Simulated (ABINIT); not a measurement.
System: ScS, space group Fm-3m (No. 225).

The given structure:
```
Sc S
1.0
     0.00000    2.58300    2.58300
     2.58300    0.00000    2.58300
     2.58300    2.58300    0.00000
Sc S
1 1
Direct
  0.50000 0.50000 0.50000
  0.00000 0.00000 0.00000
```

Computed with ABINIT 10.8.3: plane-wave DFT, no spin polarisation; energies at scaled volumes of the given cell, shape and fractions fixed, counted from the fit's minimum, third-order Birch-Murnaghan fit. Level: LDA.

k mesh 9×9×9; occupations Fermi–Dirac; smearing width 0.05 eV; potentials JTH PAW LDA v2.0; wave cutoff 544.2 eV; program settings ecut fine grid 1088.46 eV.

Describe the result: the energy and pressure against volume. The volume takes the values 16.20, 16.54, 16.89, 17.23, 17.58, 17.92, 18.27 Å³/atom.

A third-order Birch–Murnaghan fit gives V0 = 16.58 Å³/atom, B0 = 118 GPa and B′ = 4.2. The energy is 3.42 meV/atom at volume 16.20 Å³/atom and 53.27 meV/atom at 18.27 Å³/atom; the lowest computed point is at volume 16.54 Å³/atom (0.02 meV/atom), in a single well. The pressure falls from 2.83 GPa at volume 16.20 Å³/atom to −9.38 GPa at 18.27 Å³/atom, and changes sign near 16.57 Å³/atom.

| volume (Å³/atom) | energy (meV/atom) | pressure (GPa) |
| --- | --- | --- |
| 16.20 | 3.42 | 2.83 |
| 16.54 | 0.02 | 0.19 |
| 16.89 | 1.99 | −2.17 |
| 17.23 | 8.78 | −4.27 |
| 17.58 | 19.88 | −6.16 |
| 17.92 | 34.76 | −7.85 |
| 18.27 | 53.27 | −9.38 |

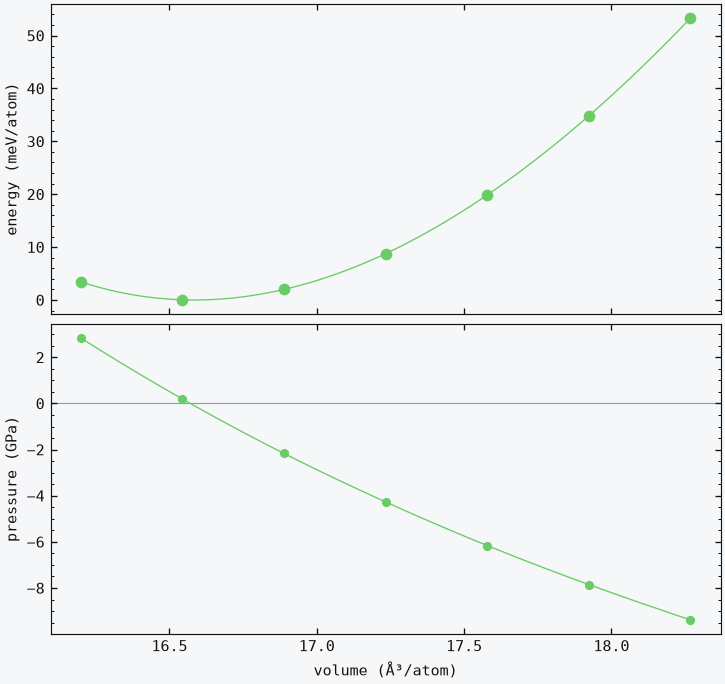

Note: pressures at fixed basis lie under the slope of the energies.

Timing: the LDA equation of state behind this (2 atoms in its input) took 98 s (wall time) on one thread of Arm Neoverse V1. Launch command: `abinit run.abi > log 2>&1`. The host was shared with other jobs.
